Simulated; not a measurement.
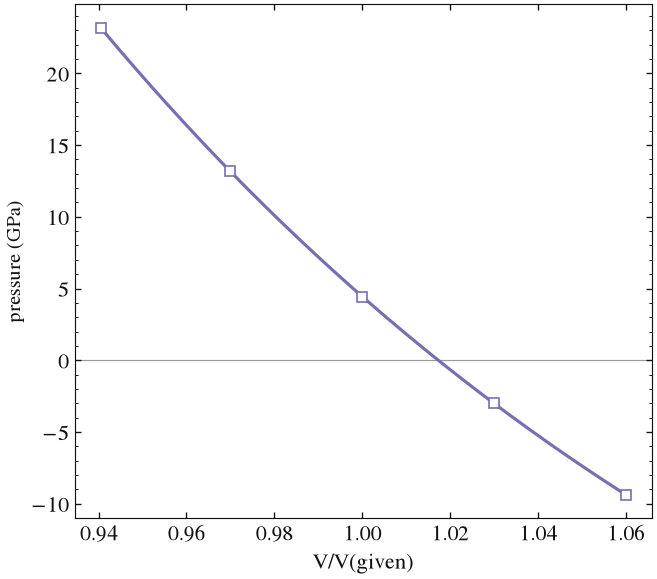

Plotted: pressure against V/V(given).

How it was computed, with an electronic-structure code: periodic Kohn-Sham DFT of a crystal at fixed atoms, scaled to the stated factor times the given cell; pressure positive in compression. Level: PBE.

For which of these solids was it computed?
A. P, Fd-3m (No. 227), 20.6 Å³/atom
B. ZrN, Fm-3m (No. 225), 11.9 Å³/atom
C. Ta, Pm-3m (No. 221), 20.6 Å³/atom

Answer. B, ZrN: pressure from −9.4 GPa to 23.2 GPa. The others give: P, pressure from −2.300 GPa to 2.992 GPa; Ta, pressure from −5.2 GPa to 6.3 GPa.

For Ta, limits of the calculation: no spin-orbit coupling on heavy atoms.

Run times: 15 timed runs behind this took 2 to 20 s of wall time each (median 2.2 s), on one thread of Arm Neoverse V2 (where recorded). Some hosts were shared, so the times are rough. The program was a development build.
